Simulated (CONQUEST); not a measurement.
## Molecular dynamics of Al (part 1 of 2)

Al (Fm-3m, 2 atoms in the cell), computed with Kohn-Sham DFT of a periodic cell, PW91, PseudoDojo NC PBE, no spin polarisation (CONQUEST 1.3).

The structure derives from an entry of the Crystallography Open Database.

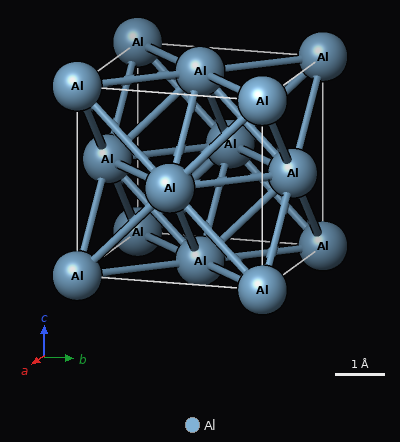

*The structure as given in the input (ball-and-stick view of the cell 2 times as large as that of the calculation, set on its symmetry axes, seen slightly off an axis).*

Near neighbours in the crystal (not all of them lie inside the picture): Al has 12 Al at 2.86 Å.

## Input
```
IO.Title Al
IO.Coordinates coords.dat
IO.FractionalAtomicCoords T
IO.Iprint 2
IO.Iprint_init 1
General.NumberOfSpecies 1
General.PseudopotentialType hamann
General.FunctionalType -109134
General.DifferentFunctional T
AtomMove.TypeOfRun md
Grid.GridCutoff 100
DM.SolutionMethod diagon
Diag.MPMesh T
Diag.GammaCentred T
Diag.MPMeshX 5
Diag.MPMeshY 5
Diag.MPMeshZ 4
Diag.kT 0.00367493
minE.SCTolerance 1e-5
SC.MaxIters 100
IO.AtomChargeOutput T
AtomMove.NumSteps 10
AtomMove.WriteExtXYZ T
AtomMove.OutputFreq 1
AtomMove.WriteXSF F
AtomMove.IonTemperature 600
AtomMove.Timestep 2
MD.Ensemble nvt
General.RNGSeed 209
MD.Thermostat svr
MD.tauT 50
%block ChemicalSpeciesLabel
1 26.980 Al
%endblock
```

Machine: 1 thread of Intel Xeon @ 2.50GHz (Skylake/Cascade Lake), 16 GiB of memory available, shared host.

Run as:
```bash
Conquest
```

## Log
```
Simulation cell dimensions:     5.4112 a0 x     5.4112 a0 x     7.6527 a0

      Atomic coordinates (a0)
         Atom         X         Y         Z  Species
            1    0.0000    0.0000    0.0000        1
            2    2.7056    2.7056    3.8263        1

         Monkhorst-Pack mesh:   5 x   5 x   4 gamma-centred
        This calculation includes non-local pseudopotentials,
         with a maximum core radius of      8.23709393

    Job title: Al
    Job to be run: NVT MD run for    10 steps
      Initial ion temperature:   600.000K

    Ground state search:
      Support functions represented with PAO basis
      1:1 PAO to SF mapping
      Non-spin-polarised electrons
      Solving for the K matrix using diagonalisation
      Using Fermi-Dirac smearing

    Integration grid size:     32 x   32 x   36

    Integration grid spacing:  0.169 a0 x 0.169 a0 x 0.213 a0

    Number of species:  1
    --------------------------------------------------------
    |   #  mass (au)  Charge (e)  SF Rad (a0)  NSF  Label  |
    --------------------------------------------------------
    |   1     26.980       3.000        8.503   13  Al     |
    --------------------------------------------------------
          SCF tolerance:                 0.00001000
          SCF iterations:               100

    LibXC version:  6. 2. 2
    Using the GGA functional Perdew & Wang 91
    Using the GGA functional Perdew & Wang 91

           radial cut-off to be used is taken to be max PAO cut-off radius for this species:    8.237094

           greatest ang. mom. for making density from PAOs:  2
    Minimum blocs/proc is      576. Maximum blocs/proc is      576
    set_atom_dens: In set_atomic_density, electrons :       6.000000000000
 matrix_size & matrix_size_padH =           26          26

    Screened ion int: energy:      -2.390630270746 Ha

    md_run: starting MD run with     10 steps
    init_md: MD ensemble is nvt
    init_vel: initial kinetic energy is     600.000 K
    init_thermo: starting
    init_thermo: Thermostat type: svr
    init_thermo: Extended system: F
    init_thermo:Target temperature        T_ext =     600.00
    init_thermo:Coupling time period      tau_T =      50.00
    init_baro:Barostat type:   none
    init_baro:Extended system: F
      PulayMixSC: Starting Pulay mixing, A_up =  0.500 A_dn =  0.500
      PulayMixSC: Spin non-polarised calculation.
          Harris-Foulkes Energy            :        -4.627746471853088 Ha
          Free Energy (E-TS)               :        -4.628853219583724 Ha
      PulayMixSC: Pulay iteration     1 residual:              0.42591E-02
          Harris-Foulkes Energy            :        -4.627327962113025 Ha
          Free Energy (E-TS)               :        -4.628434691722298 Ha
      PulayMixSC: Pulay iteration     2 residual:              0.21011E-02
          Harris-Foulkes Energy            :        -4.627203268654540 Ha
          Free Energy (E-TS)               :        -4.628310033320552 Ha
      PulayMixSC: Pulay iteration     3 residual:              0.46576E-04
          Harris-Foulkes Energy            :        -4.627203344538041 Ha
          Free Energy (E-TS)               :        -4.628310169163480 Ha
      PulayMixSC: Pulay iteration     4 residual:              0.31641E-05
      PulayMixSC: Reached SCF tolerance of  0.31641E-05 after      4 iterations
      | Number of electrons      =         6.000043
      | GS Energy as E-(1/2)TS   =        -4.627756756850760 Ha
      | Free Energy as E-TS      =        -4.628310169163480 Ha
      |* Harris-Foulkes energy   =        -4.627203344538041 Ha
      |* DFT total energy        =        -4.627203344083995 Ha

      force: Maximum force :        0.00000000(Ha/a0) on atom         1 in z direction
      force: Force Residual:        0.00000000 Ha/a0
      force: Total stress:          0.33845738     0.33845738    -6.76255115 GPa
      force: Average pressure:      2.02854546 GPa

      get_E_and_F: Change in energy during last step of electronic optimisation: -0.75884E-07

    MD step:      0 KE:         0.00570018 Ha IntEnergy:          -4.62720334 Ha TotalEnergy:          -4.62150317 Ha
    Ionic temperature       :    600.00000000 K
    write_md_data: starting

    md_run: iteration     1
    integrate_pt: first call
    update_pos_and_box: starting

    Screened ion int: energy:      -2.390520005381 Ha

      PulayMixSC: Starting Pulay mixing, A_up =  0.500 A_dn =  0.500
      PulayMixSC: Spin non-polarised calculation.
          Harris-Foulkes Energy            :        -4.627176175603541 Ha
          Free Energy (E-TS)               :        -4.628283947709744 Ha
      PulayMixSC: Pulay iteration     1 residual:              0.16183E-03
          Harris-Foulkes Energy            :        -4.627173042916096 Ha
          Free Energy (E-TS)               :        -4.628280673040222 Ha
      PulayMixSC: Pulay iteration     2 residual:              0.47919E-04
          Harris-Foulkes Energy            :        -4.627172977174329 Ha
          Free Energy (E-TS)               :        -4.628280550250854 Ha
      PulayMixSC: Pulay iteration     3 residual:              0.10086E-04
          Harris-Foulkes Energy            :        -4.627173364774656 Ha
          Free Energy (E-TS)               :        -4.628280936371721 Ha
      PulayMixSC: Pulay iteration     4 residual:              0.17283E-05
      PulayMixSC: Reached SCF tolerance of  0.17283E-05 after      4 iterations
      | Number of electrons      =         6.000043
      | GS Energy as E-(1/2)TS   =        -4.627727150573188 Ha
      | Free Energy as E-TS      =        -4.628280936371721 Ha
      |* Harris-Foulkes energy   =        -4.627173364774656 Ha
      |* DFT total energy        =        -4.627173364748669 Ha

      force: Maximum force :        0.00081558(Ha/a0) on atom         2 in x direction
      force: Force Residual:        0.00112897 Ha/a0
      force: Total stress:          0.37575495     0.35393512    -6.71630819 GPa
      force: Average pressure:      1.99553938 GPa

      get_E_and_F: Change in energy during last step of electronic optimisation: -0.38760E-06
    integrate_pt: second call

    MD step:      1 KE:         0.00567222 Ha IntEnergy:          -4.62717336 Ha TotalEnergy:          -4.62150115 Ha
    Ionic temperature       :    597.05686311 K
    Maximum force:               0.00081558 Ha/a0
    Force Residual:              0.00112897 Ha/a0
    Energy change:               0.00002998 Ha
    Conserved quantity H'   :     -4.62150115 Ha
    Components of conserved quantity
    Kinetic energy          :      0.00567222 Ha
    Potential energy        :     -4.62717336 Ha
    SVR energy              :      0.00476336 Ha

      Simulation cell dimensions:     5.4112 a0 x     5.4112 a0 x     7.6527 a0

      Atomic coordinates (a0)
         Atom         X         Y         Z  Species
            1    5.3855    5.4011    0.0055        1
            2    2.7313    2.7157    3.8209        1
    get_T_and_KE: KE:     0.003291 Ha
    get_T_and_KE: T:    346.361696 K
    get_P_and_stress:  P:     2.283562 GPa
    get_P_and_stress: PV:     0.000000 Ha
    write_md_data: starting

    md_run: iteration     2
    integrate_pt: first call
    update_pos_and_box: starting

    Screened ion int: energy:      -2.390290155481 Ha

      PulayMixSC: Starting Pulay mixing, A_up =  0.500 A_dn =  0.500
      PulayMixSC: Spin non-polarised calculation.
          Harris-Foulkes Energy            :        -4.627113022368269 Ha
          Free Energy (E-TS)               :        -4.628222432880250 Ha
      PulayMixSC: Pulay iteration     1 residual:              0.12251E-03
          Harris-Foulkes Energy            :        -4.627111056781656 Ha
          Free Energy (E-TS)               :        -4.628220278507222 Ha
      PulayMixSC: Pulay iteration     2 residual:              0.36311E-04
          Harris-Foulkes Energy            :        -4.627111527110488 Ha
          Free Energy (E-TS)               :        -4.628220671191278 Ha
      PulayMixSC: Pulay iteration     3 residual:              0.76233E-05
      PulayMixSC: Reached SCF tolerance of  0.76233E-05 after      3 iterations
      | Number of electrons      =         6.000038
      | GS Energy as E-(1/2)TS   =        -4.627666099150884 Ha
      | Free Energy as E-TS      =        -4.628220671191278 Ha
      |* Harris-Foulkes energy   =        -4.627111527110488 Ha
      |* DFT total energy        =        -4.627111527834655 Ha

      force: Maximum force :        0.00135206(Ha/a0) on atom         2 in x direction
      force: Force Residual:        0.00190956 Ha/a0
      force: Total stress:          0.39973205     0.34002208    -6.77782054 GPa
      force: Average pressure:      2.01268880 GPa

      get_E_and_F: Change in energy during last step of electronic optimisation: -0.47033E-06
    integrate_pt: second call

    MD step:      2 KE:         0.00323411 Ha IntEnergy:          -4.62711153 Ha TotalEnergy:          -4.62387742 Ha
    Ionic temperature       :    340.42219449 K
    Maximum force:               0.00135206 Ha/a0
    Force Residual:              0.00190956 Ha/a0
    Energy change:               0.00006184 Ha
    Conserved quantity H'   :     -4.61911406 Ha
    Components of conserved quantity
    Kinetic energy          :      0.00323411 Ha
    Potential energy        :     -4.62711153 Ha
    SVR energy              :      0.00260457 Ha

      Simulation cell dimensions:     5.4112 a0 x     5.4112 a0 x     7.6527 a0

      Atomic coordinates (a0)
         Atom         X         Y         Z  Species
            1    5.3661    5.3935    0.0095        1
            2    2.7508    2.7234    3.8168        1
    get_T_and_KE: KE:     0.004314 Ha
    get_T_and_KE: T:    454.039008 K
    get_P_and_stress:  P:     2.390253 GPa
    get_P_and_stress: PV:     0.000000 Ha
    write_md_data: starting

    md_run: iteration     3
    integrate_pt: first call
    update_pos_and_box: starting

    Screened ion int: energy:      -2.389874154576 Ha

      PulayMixSC: Starting Pulay mixing, A_up =  0.500 A_dn =  0.500
      PulayMixSC: Spin non-polarised calculation.
          Harris-Foulkes Energy            :        -4.626999709892425 Ha
          Free Energy (E-TS)               :        -4.628112201336432 Ha
      PulayMixSC: Pulay iteration     1 residual:              0.13963E-03
          Harris-Foulkes Energy            :        -4.626998131335798 Ha
          Free Energy (E-TS)               :        -4.628110291639160 Ha
      PulayMixSC: Pulay iteration     2 residual:              0.41548E-04
          Harris-Foulkes Energy            :        -4.626998281218178 Ha
          Free Energy (E-TS)               :        -4.628110308895644 Ha
      PulayMixSC: Pulay iteration     3 residual:              0.86897E-05
      PulayMixSC: Reached SCF tolerance of  0.86897E-05 after      3 iterations
      | Number of electrons      =         6.000040
      | GS Energy as E-(1/2)TS   =        -4.627554295056911 Ha
      | Free Energy as E-TS      =        -4.628110308895644 Ha
      |* Harris-Foulkes energy   =        -4.626998281218178 Ha
      |* DFT total energy        =        -4.626998282169560 Ha

      force: Maximum force :        0.00211239(Ha/a0) on atom         1 in x direction
      force: Force Residual:        0.00292112 Ha/a0
      force: Total stress:          0.36956830     0.30626014    -6.89716763 GPa
      force: Average pressure:      2.07377973 GPa

      get_E_and_F: Change in energy during last step of electronic optimisation: -0.14988E-06
    integrate_pt: second call

    MD step:      3 KE:         0.00421082 Ha IntEnergy:          -4.62699828 Ha TotalEnergy:          -4.62278746 Ha
    Ionic temperature       :    443.23047639 K
    Maximum force:               0.00211239 Ha/a0
    Force Residual:              0.00292112 Ha/a0
    Energy change:               0.00011325 Ha
    Conserved quantity H'   :     -4.62018289 Ha
    Components of conserved quantity
    Kinetic energy          :      0.00421082 Ha
    Potential energy        :     -4.62699828 Ha
    SVR energy              :      0.00307337 Ha

      Simulation cell dimensions:     5.4112 a0 x     5.4112 a0 x     7.6527 a0

      Atomic coordinates (a0)
         Atom         X         Y         Z  Species
            1    5.3438    5.3847    0.0141        1
            2    2.7731    2.7321    3.8123        1
    get_T_and_KE: KE:     0.003976 Ha
    get_T_and_KE: T:    418.557646 K
    get_P_and_stress:  P:     2.421839 GPa
    get_P_and_stress: PV:     0.000000 Ha
    write_md_data: starting

    md_run: iteration     4
    integrate_pt: first call
    update_pos_and_box: starting

    Screened ion int: energy:      -2.389324578440 Ha

      PulayMixSC: Starting Pulay mixing, A_up =  0.500 A_dn =  0.500
      PulayMixSC: Spin non-polarised calculation.
          Harris-Foulkes Energy            :        -4.626848873756314 Ha
          Free Energy (E-TS)               :        -4.627965364389287 Ha
      PulayMixSC: Pulay iteration     1 residual:              0.13293E-03
          Harris-Foulkes Energy            :        -4.626847424883602 Ha
          Free Energy (E-TS)               :        -4.627963490951872 Ha
      PulayMixSC: Pulay iteration     2 residual:              0.39762E-04
          Harris-Foulkes Energy            :        -4.626847556027263 Ha
          Free Energy (E-TS)               :        -4.627963452842240 Ha
      PulayMixSC: Pulay iteration     3 residual:              0.82956E-05
      PulayMixSC: Reached SCF tolerance of  0.82956E-05 after      3 iterations
      | Number of electrons      =         6.000041
      | GS Energy as E-(1/2)TS   =        -4.627405504434751 Ha
      | Free Energy as E-TS      =        -4.627963452842240 Ha
      |* Harris-Foulkes energy   =        -4.626847556027263 Ha
      |* DFT total energy        =        -4.626847556889554 Ha

      force: Maximum force :        0.00283362(Ha/a0) on atom         2 in x direction
      force: Force Residual:        0.00386477 Ha/a0
      force: Total stress:          0.33655631     0.24970566    -7.04767001 GPa
      force: Average pressure:      2.15380268 GPa

      get_E_and_F: Change in energy during last step of electronic optimisation: -0.13114E-06
    integrate_pt: second call

    MD step:      4 KE:         0.00383750 Ha IntEnergy:          -4.62684756 Ha TotalEnergy:          -4.62301006 Ha
    Ionic temperature       :    403.93489634 K
    Maximum force:               0.00283362 Ha/a0
    Force Residual:              0.00386477 Ha/a0
    Energy change:               0.00015073 Ha
    Conserved quantity H'   :     -4.61993669 Ha
    Components of conserved quantity
    Kinetic energy          :      0.00383750 Ha
    Potential energy        :     -4.62684756 Ha
    SVR energy              :      0.00198081 Ha

      Simulation cell dimensions:     5.4112 a0 x     5.4112 a0 x     7.6527 a0

      Atomic coordinates (a0)
         Atom         X         Y         Z  Species
            1    5.3224    5.3763    0.0182        1
            2    2.7944    2.7405    3.8081        1
    get_T_and_KE: KE:     0.004384 Ha
    get_T_and_KE: T:    461.436074 K
    get_P_and_stress:  P:     2.537518 GPa
    get_P_and_stress: PV:     0.000000 Ha
    write_md_data: starting

    md_run: iteration     5
    integrate_pt: first call
    update_pos_and_box: starting

    Screened ion int: energy:      -2.388592665005 Ha

      PulayMixSC: Starting Pulay mixing, A_up =  0.500 A_dn =  0.500
      PulayMixSC: Spin non-polarised calculation.
          Harris-Foulkes Energy            :        -4.626647296467740 Ha
          Free Energy (E-TS)               :        -4.627769259430991 Ha
      PulayMixSC: Pulay iteration     1 residual:              0.13809E-03
          Harris-Foulkes Energy            :        -4.626646020161635 Ha
          Free Energy (E-TS)               :        -4.627767413728489 Ha
      PulayMixSC: Pulay iteration     2 residual:              0.41544E-04
          Harris-Foulkes Energy            :        -4.626645906071931 Ha
          Free Energy (E-TS)               :        -4.627767074965315 Ha
      PulayMixSC: Pulay iteration     3 residual:              0.86282E-05
      PulayMixSC: Reached SCF tolerance of  0.86282E-05 after      3 iterations
      | Number of electrons      =         6.000040
      | GS Energy as E-(1/2)TS   =        -4.627206490518623 Ha
      | Free Energy as E-TS      =        -4.627767074965315 Ha
      |* Harris-Foulkes energy   =        -4.626645906071931 Ha
      |* DFT total energy        =        -4.626645906992795 Ha

      force: Maximum force :        0.00360342(Ha/a0) on atom         2 in x direction
      force: Force Residual:        0.00486734 Ha/a0
      force: Total stress:          0.33509501     0.18131445    -7.26117709 GPa
      force: Average pressure:      2.24825588 GPa

      get_E_and_F: Change in energy during last step of electronic optimisation:  0.11409E-06
    integrate_pt: second call

    MD step:      5 KE:         0.00419610 Ha IntEnergy:          -4.62664591 Ha TotalEnergy:          -4.62244981 Ha
    Ionic temperature       :    441.68074386 K
    Maximum force:               0.00360342 Ha/a0
    Force Residual:              0.00486734 Ha/a0
    Energy change:               0.00020165 Ha
    Conserved quantity H'   :     -4.62046900 Ha
    Components of conserved quantity
    Kinetic energy          :      0.00419610 Ha
    Potential energy        :     -4.62664591 Ha
    SVR energy              :     -0.00095671 Ha

      Simulation cell dimensions:     5.4112 a0 x     5.4112 a0 x     7.6527 a0

      Atomic coordinates (a0)
         Atom         X         Y         Z  Species
            1    5.3000    5.3675    0.0223        1
            2    2.8169    2.7494    3.8040        1
    get_T_and_KE: KE:     0.005665 Ha
    get_T_and_KE: T:    596.282201 K
    get_P_and_stress:  P:     2.744105 GPa
    get_P_and_stress: PV:     0.000000 Ha
    write_md_data: starting

    md_run: iteration     6
    integrate_pt: first call
    update_pos_and_box: starting

    Screened ion int: energy:      -2.387571552936 Ha

      PulayMixSC: Starting Pulay mixing, A_up =  0.500 A_dn =  0.500
      PulayMixSC: Spin non-polarised calculation.
          Harris-Foulkes Energy            :        -4.626365064085218 Ha
          Free Energy (E-TS)               :        -4.627494897624398 Ha
      PulayMixSC: Pulay iteration     1 residual:              0.15501E-03
          Harris-Foulkes Energy            :        -4.626363511486024 Ha
          Free Energy (E-TS)               :        -4.627492530403265 Ha
      PulayMixSC: Pulay iteration     2 residual:              0.46973E-04
          Harris-Foulkes Energy            :        -4.626363254691022 Ha
          Free Energy (E-TS)               :        -4.627491955001294 Ha
      PulayMixSC: Pulay iteration     3 residual:              0.97050E-05
      PulayMixSC: Reached SCF tolerance of  0.97050E-05 after      3 iterations
      | Number of electrons      =         6.000039
      | GS Energy as E-(1/2)TS   =        -4.626927604846158 Ha
      | Free Energy as E-TS      =        -4.627491955001294 Ha
      |* Harris-Foulkes energy   =        -4.626363254691022 Ha
      |* DFT total energy        =        -4.626363255806387 Ha

      force: Maximum force :        0.00442586(Ha/a0) on atom         2 in x direction
      force: Force Residual:        0.00593727 Ha/a0
      force: Total stress:          0.30632078     0.07851154    -7.57975084 GPa
      force: Average pressure:      2.39830618 GPa
```
